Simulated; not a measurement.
A series of calculations on MnB2

## 1. Relaxation

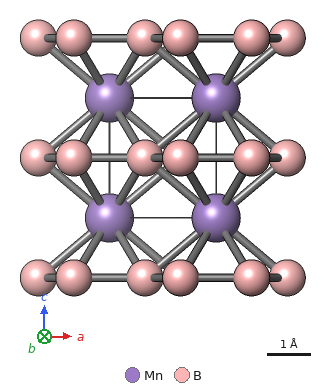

This is the input geometry for a relaxation of a crystal of MnB₂ (set up in P6/mmm). The picture is a ball-and-stick view of the cell of the calculation, seen along the b axis.

Case: relaxed at 25 GPa.

All numbers below come from DFT PBE, scalar-relativistic, plane waves, PAW.

Input
```yaml
crystal:
  lattice:
    - [2.9112654339, 0.0, 0.0]
    - [-1.4556327169, 2.5212298229, 0.0]
    - [0.0, 0.0, 2.8338058878]
  atoms:
    - { symbol: Mn, position: [0.0, 0.0, 0.0], spin: 1.8 }
    - { symbol: B, position: [0.3333333333, 0.6666666667, 0.5] }
    - { symbol: B, position: [0.6666666667, 0.3333333333, 0.5] }
basis:
  ecutwfc: 420
kpoints:
  mp_grid: { grid: [18, 18, 14] }
hamiltonian:
  xc: pbe
scf:
  occupations: { method: gaussian, width: 0.1 }
output:
  forces: true
  stress: true
  eigenvalues: true
  populations: true
magnetization:
  spin_polarized: true
relax:
  adjacent_minimum: "off"
  f_tol: 0.008
  max_steps: 50
  cell: { stress_tol: 0.08, p_target: 25.0 }
```

Launched with:
```bash
dft run input.yaml --threads 1 --pin off --max-ram 1331MiB --backend cpu --events-out ev --progress --plain --runs-dir out
```

**Predict the outcome.**

No atom moves by more than 0.005 Å relative to the cell. The volume changes by +0.2 %, with a = b 2.911 → 2.921 Å (+0.3 %), c 2.834 → 2.820 Å (−0.5 %). Among the contacts that change: B2–B3 1.681 → 1.687 Å. The space group stays P6/mmm (No. 191). Over 2 accepted moves (3 points after the start) the energy falls by 2.5 meV per atom. With the target pressure of 25 GPa, the enthalpy E + pV changes by −0.5 meV per atom. All forces vanish by symmetry, so only the cell relaxes. Pressure: 26.21 GPa at the start and 25.01 GPa at the end. At 1 point the geometry stayed and the basis and grid were re-selected for the new cell (energy shift of less than 0.05 meV per atom at most each time). The run took of the order of 30 core-seconds on a shared host.

## 2. Relaxation

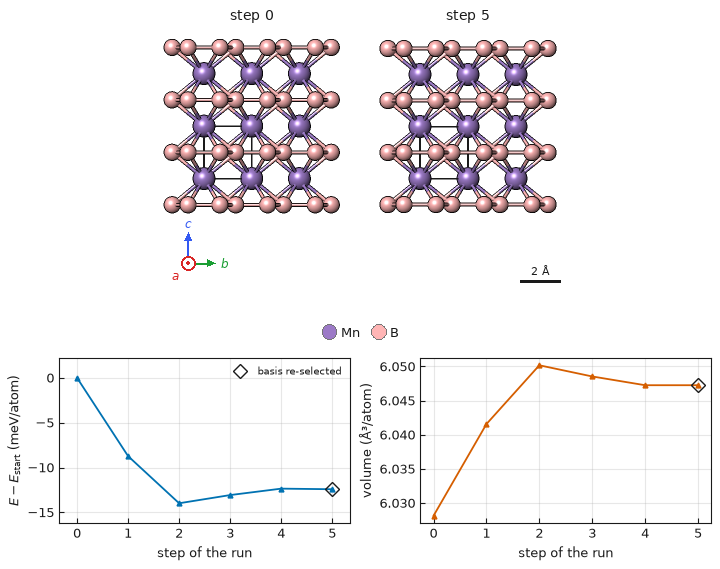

First and last geometry of a relaxation of crystalline MnB2 (set up in P6/mmm), with the history of the run. A ball-and-stick model of the cell of the calculation, repeated 1 × 2 × 2 with one cell outlined, seen along the a axis.

Case: relaxed at 90 GPa.

These are results of DFT PBE, scalar-relativistic, plane waves, PAW, not measurements. Settings: plane-wave cutoff 420 eV; k-point mesh 18 × 18 × 16; occupations gaussian; smearing width 0.1 eV; target pressure 90 GPa; collinear spin; cell and atoms relaxed; force threshold 0.008 eV/Å; at most 50 steps.

### What do the curves and the structures tell?

It converged. The atoms keep their places relative to the cell (all moves are under 0.005 Å). Cell: a = b 2.799 → 2.816 Å (+0.6 %), c 2.665 → 2.642 Å (−0.9 %). Volume +0.3 %. Some distances before and after: Mn–Mn 2.665 → 2.642 Å, B–B 1.616 → 1.626 Å. The space group stays P6/mmm (No. 191). The energy falls by 12.4 meV per atom in 4 accepted moves (5 points after the start). With the target pressure of 90 GPa, the enthalpy E + pV changes by −1.7 meV per atom. All forces vanish by symmetry, so only the cell relaxes. Pressure: 92.93 GPa at the start and 90.02 GPa at the end. The SCF was repeated once at an unchanged geometry on a basis and grid sized afresh for the cell, which shifted the energy by 0.1 meV per atom at most.

```json
{"step": "0", "E − E(0), meV/atom": "0.00", "pressure, GPa": "92.93", "volume, Å³/atom": "6.028", "note": ""}
{"step": "1", "E − E(0), meV/atom": "-8.73", "pressure, GPa": "91.10", "volume, Å³/atom": "6.042", "note": ""}
{"step": "2", "E − E(0), meV/atom": "-13.99", "pressure, GPa": "89.75", "volume, Å³/atom": "6.050", "note": ""}
{"step": "3", "E − E(0), meV/atom": "-13.07", "pressure, GPa": "89.88", "volume, Å³/atom": "6.049", "note": ""}
{"step": "4", "E − E(0), meV/atom": "-12.36", "pressure, GPa": "90.01", "volume, Å³/atom": "6.047", "note": ""}
{"step": "5", "E − E(0), meV/atom": "-12.42", "pressure, GPa": "90.02", "volume, Å³/atom": "6.047", "note": "same geometry, new basis"}
```

## 3. A change

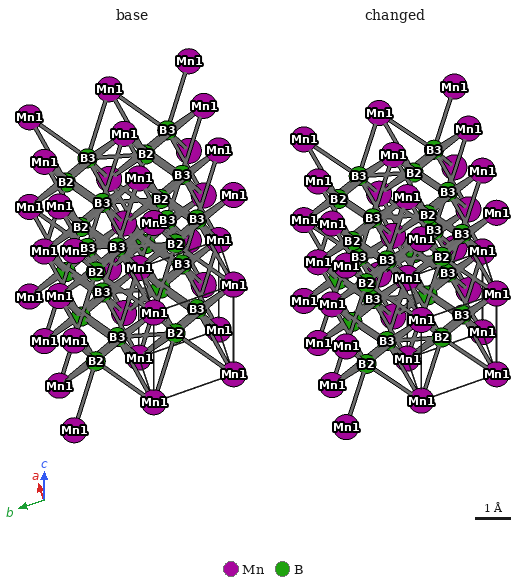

Left: a crystal of MnB2 (set up in P6/mmm). Right: the same structure after one change, at the same scale. Style: ball-and-stick. Shown: the cell of the calculation, repeated 3 × 2 × 2 with one cell outlined, from a free direction.

Computed with DFT PBE, scalar-relativistic, plane waves, PAW. Settings: plane-wave cutoff 420 eV; occupations gaussian; smearing width 0.1 eV; collinear spin. The k-mesh is chosen for each cell (18×18×14, 18×18×16).

The crystal is put under a hydrostatic pressure of 90 GPa. Cell and atoms are relaxed at that pressure.

### How do the computed properties respond?

The energy rises by 345 meV per atom. (The two runs use different k-meshes.) Pressure: 0.0 GPa before, 90.0 GPa after. The absolute magnetisation per cell goes from 1.89 to 1.49 μB (net moment 1.79 and 1.46 μB). The volume changes by −19.7 %, with a = b 2.983 → 2.816 Å (−5.6 %), c 2.932 → 2.642 Å (−9.9 %). The atoms keep their places relative to the cell (all moves are under 0.005 Å). Some distances before and after: B–Mn 2.262 → 2.095 Å, B–B 1.722 → 1.626 Å. The space group stays P6/mmm (No. 191).

## 4. Series

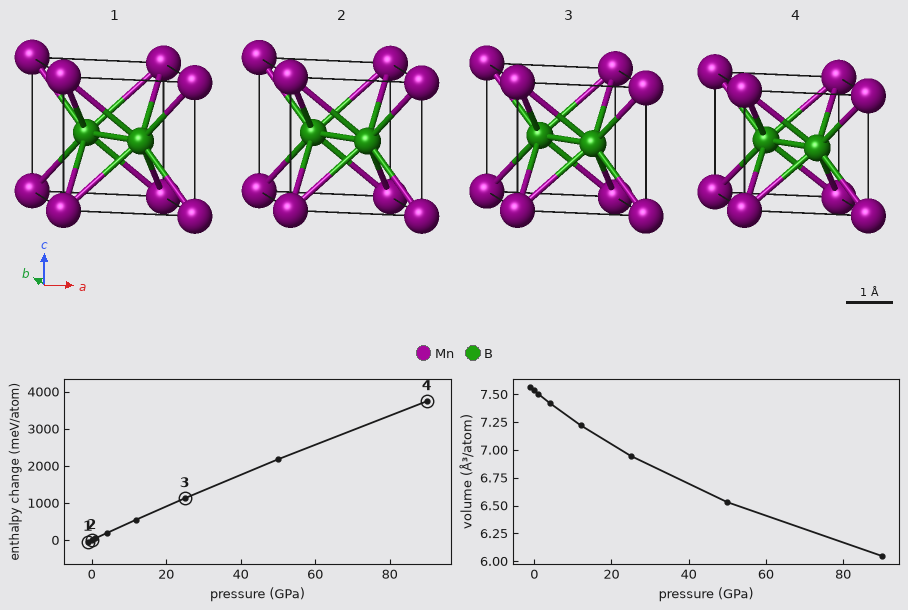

Members of a series of calculations on solid MnB2 (set up in P6/mmm), marked on the first curve. The picture is a ball-and-stick view of the cell of the calculation, seen slightly off an axis.

Level of theory: DFT PBE, scalar-relativistic, plane waves, PAW. Settings: plane-wave cutoff 420 eV; occupations gaussian; smearing width 0.1 eV; collinear spin. The k-mesh is chosen for each cell (18×18×14, 18×18×16).

> How does the crystal respond to pressure?

The structure is relaxed at several pressures. 1 (pressure −1.0 GPa): enthalpy change −47.1 meV/atom, volume 7.56 Å³ per atom. 2 (pressure 0.0 GPa): enthalpy change 0.0 meV/atom, volume 7.53 Å³ per atom. 3 (pressure 25.0 GPa): enthalpy change 1127 meV/atom, volume 6.95 Å³ per atom. 4 (pressure 90.0 GPa): enthalpy change 3742 meV/atom, volume 6.05 Å³ per atom. The rest compares 1 with 4. Cell: a = b 2.986 → 2.816 Å (−5.7 %), c 2.938 → 2.642 Å (−10.1 %). Volume −20.0 %. Near-neighbour distances before and after: B–Mn 2.265 → 2.095 Å, B–B 1.724 → 1.626 Å.
